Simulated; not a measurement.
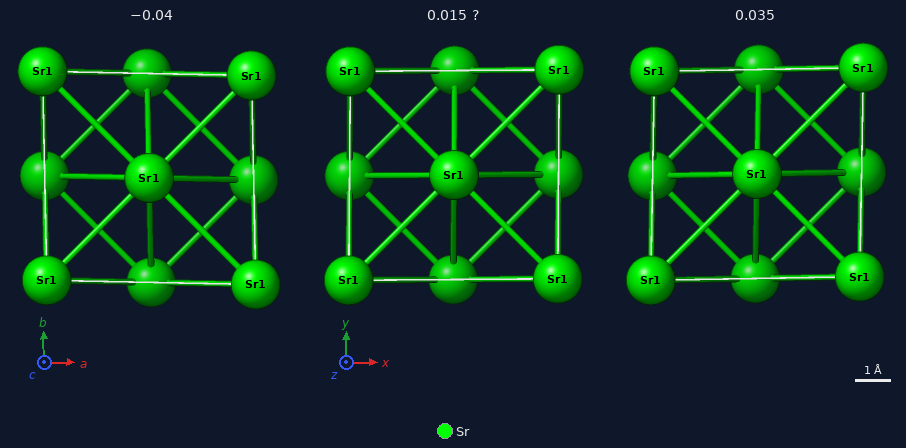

Crystalline Sr (Fm-3m): the cell is strained in shear in the xy plane, with the atoms kept at their fractional coordinates. x, y and z are the Cartesian axes of the input. A ball-and-stick model of the conventional cell (4 times the calculation's cell), seen along the c axis. Lengths and directions refer to the drawn axes.

Level of theory: DFT PBE, scalar-relativistic, plane waves, PAW. Settings: plane-wave cutoff 420 eV; k-point mesh 14 × 14 × 14; occupations gaussian; smearing width 0.15 eV; no spin polarisation. Energies (free energies at the smearing named) are counted from the cell as listed in its source, which wasn't relaxed.

```json
{"engineering shear strain": "−0.040", "energy change (meV/atom)": "2.84"}
{"engineering shear strain": "−0.020", "energy change (meV/atom)": "0.70"}
{"engineering shear strain": "0.000", "energy change (meV/atom)": "0.00"}
{"engineering shear strain": "0.005", "energy change (meV/atom)": "0.04"}
{"engineering shear strain": "0.010", "energy change (meV/atom)": "0.18"}
{"engineering shear strain": "0.015", "energy change (meV/atom)": "?"}
{"engineering shear strain": "0.025", "energy change (meV/atom)": "1.10"}
{"engineering shear strain": "0.030", "energy change (meV/atom)": "1.59"}
{"engineering shear strain": "0.035", "energy change (meV/atom)": "2.17"}
```

Q: Fill in the missing row.

A: A straight line between the two neighbours gives 0.49 meV/atom. A cubic through the four nearest rows (0.005, 0.010, 0.025, 0.030) gives, with Lagrange weights, (−0.3000)(0.04) + (1.0000)(0.18) + (0.5000)(1.10) + (−0.2000)(1.59) = 0.40 meV/atom. The calculation gives 0.40 meV/atom, so the cubic is right to the digits shown and the straight line 0.09 meV/atom too high, as the curve bends upwards here.

The whole profile:

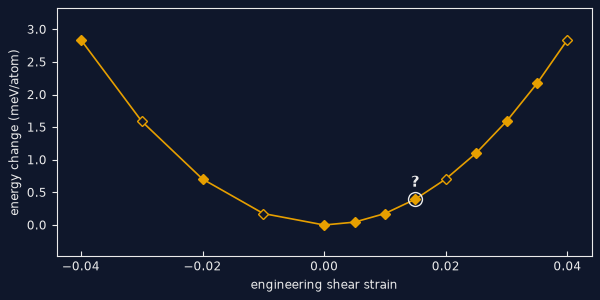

Timing: 9 of the runs behind this (PBE single point) took 2.7 to 12 s of wall time each (median 11 s), on one thread of Arm Neoverse V1. Launch command: `dft run input.yaml --threads 1 --pin off --max-ram 2560MiB --backend cpu --events-out ev --progress --plain --runs-dir out`. The hosts were shared, and the program was a development build.
